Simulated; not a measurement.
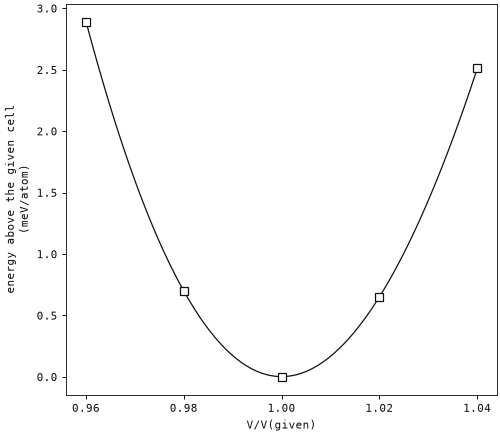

The figure shows the energy above the given cell against V/V(given) for LiBr, space group Fm-3m (No. 225).

Starting cell:
```
Li Br
1.0
     0.00000    2.75548    2.75548
     2.75548    0.00000    2.75548
     2.75548    2.75548    0.00000
Li Br
1 1
Direct
  0.00000 0.00000 0.00000
  0.50000 0.50000 0.50000
```

Computed with an electronic-structure code: plane-wave density functional theory, PAW datasets, Gaussian smearing 0.05 eV: equation of state, the given cell scaled in volume with shape and atoms relaxed at each volume (as far as symmetry leaves them free); third-order Birch-Murnaghan fit. Level: PBE, no spin polarisation.

```csv
setting,value
PAW set,soft_2
wave cutoff,420 eV
k mesh,10×10×10
```

V(given) is 20.92 Å³/atom.

From this curve and the settings, what does the calculation give for the pressure and gap on the k mesh at the same points?

The pressure falls from 1.149 GPa at V/V(given) 0.96 to −0.926 GPa at 1.04, and changes sign near 1.00. The gap on the k mesh stays open and runs from 5.093 eV at V/V(given) 0.96 to 4.749 eV at 1.04.

| V/V(given) | pressure (GPa) | gap on the k mesh (eV) |
| --- | --- | --- |
| 0.96 | 1.149 | 5.093 |
| 0.98 | 0.543 | 5.000 |
| 1.00 | 0.000 | 4.912 |
| 1.02 | −0.488 | 4.828 |
| 1.04 | −0.926 | 4.749 |

Time and hardware: 5 of the runs behind this (PBE single point; inputs of 2 atoms) took 0.66 to 6.1 s of wall time each (median 0.69 s), on 2 threads of Arm Neoverse V2. Launch command: `dft run input.yaml --threads 2 --pin off --max-ram 2662MiB --backend cpu --events-out ev --progress --plain --runs-dir out`. The hosts were shared, so the times are rough. The program was a development build.
